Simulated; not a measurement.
System: NaCl, space group Fm-3m (No. 225).

Starting cell:
```xyz
2
Lattice="0.0000 2.8317 2.8317 2.8317 0.0000 2.8317 2.8317 2.8317 0.0000" Properties=species:S:1:pos:R:3 pbc="T T T"
Na    0.0000    0.0000    0.0000
Cl    2.8317    2.8317    2.8317
```

Calculation: biaxial strain in the xy plane and strain along z of a crystal, fractional coordinates fixed, by plane-wave density functional theory with PAW datasets, free energies less that of the undisturbed cell, pressure positive in compression. Level: PBE, no spin polarisation.

- wave cutoff: 420 eV
- k mesh: 8×8×8
- occupations: Gaussian
- smearing width: 0.05 eV
- k shift: (0, 0, 0) (mesh steps)
- start: as given

Describe the result: the map of the energy change and pressure over strain zz and strain xx = yy. The grid: strain zz −0.08, −0.04, 0, 0.04, 0.08 ; strain xx = yy −0.08, −0.04, 0, 0.04, 0.08.

At the origin the energy is lower than all eight neighbouring grid points, so a minimum lies at or close to the given structure. The energy change is least, 0 meV/atom, at strain zz of 0 and strain xx = yy of 0, and largest, 154 meV/atom, at strain zz of −0.08 and strain xx = yy of −0.08. Near the origin the softest direction lies along strain zz, turned by about 16° so that strain xx = yy takes the opposite sign; the curvature across the valley is 3.0 times that along it. The pressure is least, −3.10 GPa, at strain zz of 0.08 and strain xx = yy of 0.08, and largest, 11.74 GPa, at strain zz of −0.08 and strain xx = yy of −0.08.

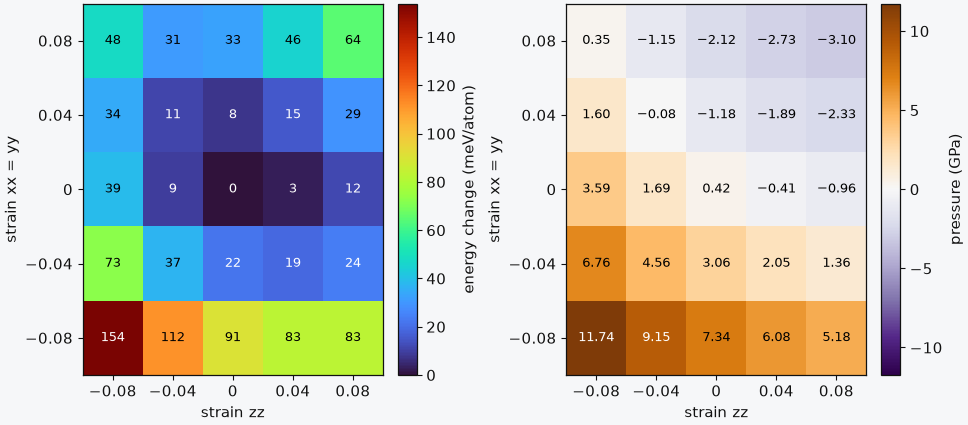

Caveats: reference crystal is not relaxed.

Timing: 25 of the runs behind this (PBE single point; inputs of 2 atoms) took 1.2 to 3.1 s of wall time each (median 1.8 s), on one thread of Arm Neoverse V1. Launch command: `dft run input.yaml --threads 1 --pin off --max-ram 2560MiB --backend cpu --events-out ev --progress --plain --runs-dir out`. The hosts were shared, and the program was a development build.
